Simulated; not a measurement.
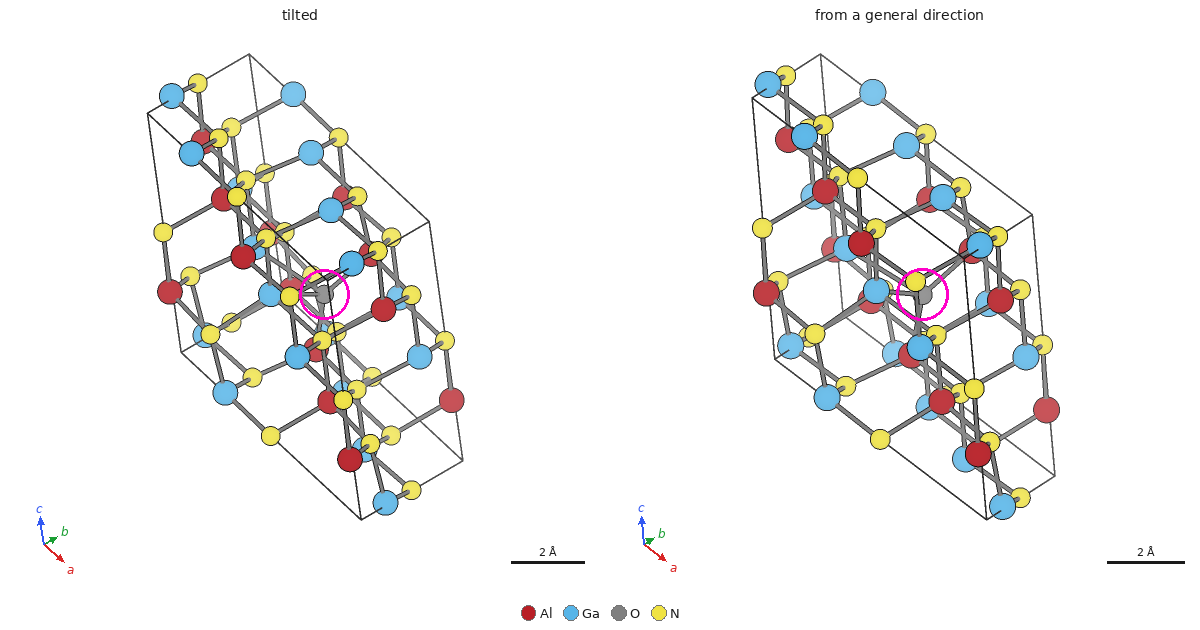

The image is a ball-and-stick drawing of a crystal, viewed slightly off an axis and from a general direction. The parallelepiped is the supercell. The host is AlGaN2, in a cell of 32 sites, and the cell carries a charge of -1. A ring marks the defect's site.

Question: What defect is present?

Answer: Oxygen on a nitrogen site (a substitutional impurity). It is bonded to two Al and two Ga (about 1.7 Å to Al, 2.3 Å to Ga). Some metal-metal contacts may not be counted.

The atoms were relaxed in the host's cell with DFT PBE, scalar-relativistic, plane waves, PAW.

Run time: the PBE relaxation behind this (32 atoms in its input) needed 2.1 min on 4 threads of Arm Neoverse N1, with a peak memory of 1.1 GiB. The machine was shared with other jobs. The program was a development build.
